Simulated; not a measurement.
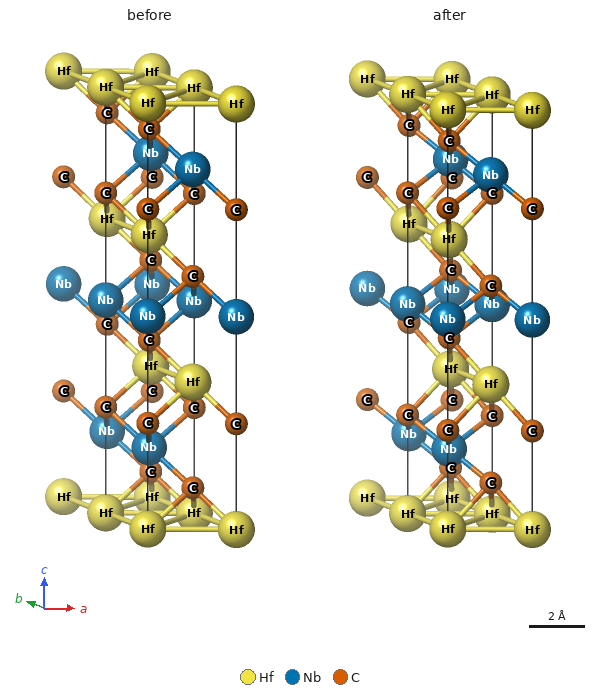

Left: a symmetric starting cell of HfNbC2. Right: the same structure after one change, at the same scale. The picture is a ball-and-stick view of the conventional cell (3 times the calculation's cell), repeated 1 × 2 × 1 with one cell outlined, seen from a free direction. Lengths and directions refer to the drawn axes.

Method: DFT PBE, scalar-relativistic, plane waves, PAW. Set-up: plane-wave cutoff 420 eV; k-point mesh 15 × 15 × 15; occupations gaussian; smearing width 0.1 eV; no spin polarisation.

Which change leads from the left to the right?

Answer. The cell is strained by −1.5 % along c and −4.5 % across it (volume −10.1 %) and the C atoms are displaced by 0.21 Å relative to the cell. No relaxation follows. The starting cell wasn't computed here and needn't be at equilibrium, so pressure and forces aren't due to the change alone.

What does the change do?

Answer. The pressure is 42.7 GPa (not all of it need come from the change, since the unchanged cell can be under pressure at this level too). The principal stresses (compression positive) are 31.8 GPa along c and 48.1 GPa across it. The largest forces, 5.1 eV/Å, act on 2 C atoms of the calculation's cell. The forces point straight back along the displacements (cosine −1.00). Near-neighbour distances before and after: C–Nb 2.267 → 2.073 Å, Hf–Hf 3.224 → 3.079 Å, C–Hf 2.296 → 2.348 Å. The space group stays R-3m (No. 166).

The PBE single point behind this (4 atoms in its input) took 15 s of wall time on one thread (processor not recorded). The command was `dft run input.yaml --threads 1 --pin off --max-ram 1331MiB --backend cpu --events-out ev --progress --plain --runs-dir out`. The program was a development build.
